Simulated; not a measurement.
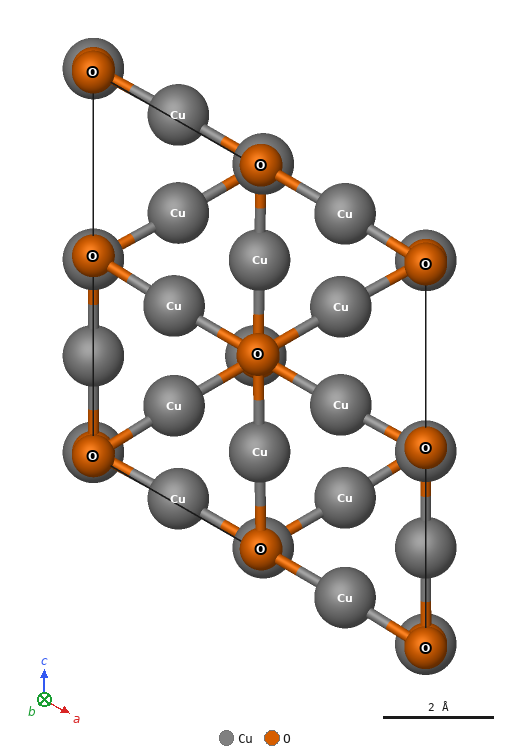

Ball-and-stick model, viewed along the b axis. Atoms at the boundary of the simulation cell (the box) are drawn once for each face, edge or corner they touch.

Cell dimensions are a = 7.445 Å, b = 7.445 Å, c = 7.445 Å, α = 109.47°, β = 109.47°, γ = 109.47°.

Sticks mark Cu–O up to 2.36 Å (cut-off distances).

The composition is Cu$_{15}$O$_{8}$.

> What are the neighbours of Cu?

Each Cu has two O in a linear arrangement at about 1.8 to 1.9 Å.

> Describe the bonded network.

The bonds build a three-dimensional framework.

The initial geometry was a structure listed in the Materials Project, repeated into a supercell with a point defect put in. The atoms were relaxed in a fixed cell with the program, DFT PBE, scalar-relativistic, plane waves, PAW.

Time and hardware: the PBE relaxation behind this (23 atoms in its input) took 9.1 min (wall time) on 4 threads of Intel Xeon at 2.7 GHz, with a peak memory of 2.3 GiB. The host was shared, and the program was a development build.
